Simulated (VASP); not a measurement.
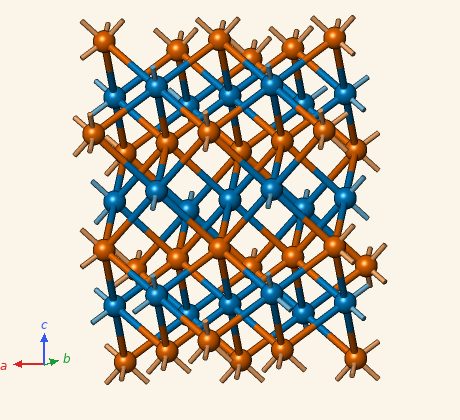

The net above was derived from one of the structures below (computed or model cells, partly hypothetical) by pruning terminal atoms and folding two-connected atoms into edges (only the bonds listed count; of a layer or chain structure one layer or chain is shown).

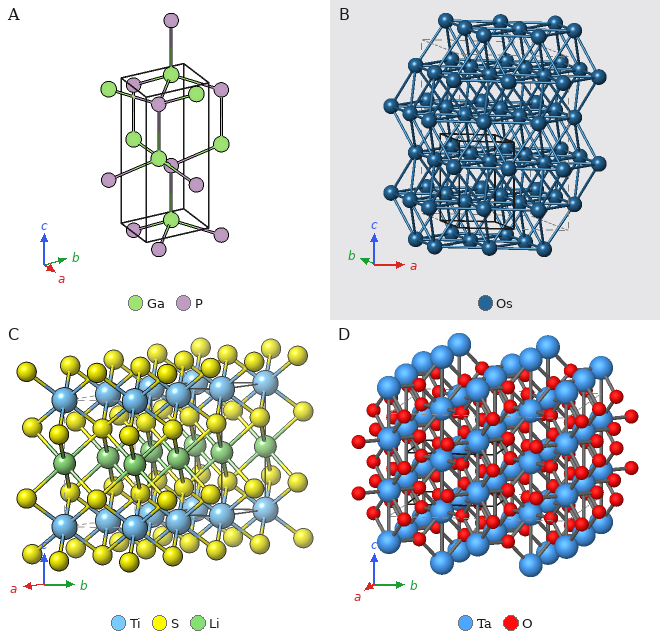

A: GaP (bonds: Ga–P below 2.7 Å)
B: Os (bonds: Os–Os below 3.1 Å)
C: LiTiS2 (bonds: Li–S below 2.9 Å and S–Ti below 2.8 Å)
D: TaO2 (bonds: O–Ta below 2.4 Å and Ta–Ta below 3.2 Å)
All are geometries used in or obtained from electronic-structure calculations.

### Which structure gives this net?

C, LiTiS2: a binodal (6,6)-connected, three-periodic net; S is a 6-connected node; Ti and Li are 6-connected nodes, in the ratio 1:1. It is the nia net, known from NiAs. The others give a uninodal 4-connected, three-periodic net (A), a uninodal 12-connected, three-periodic net (B) and a binodal (3,8)-connected, three-periodic net (D).

Cost: 4 timed runs behind this (inputs of 2 to 6 atoms) took 54 s to 2.1 min of wall time each, on one MPI rank of Intel Xeon Platinum 8488C (Sapphire Rapids) or Intel Xeon Platinum 8559C (Emerald Rapids). The hosts were shared, so the times are rough.
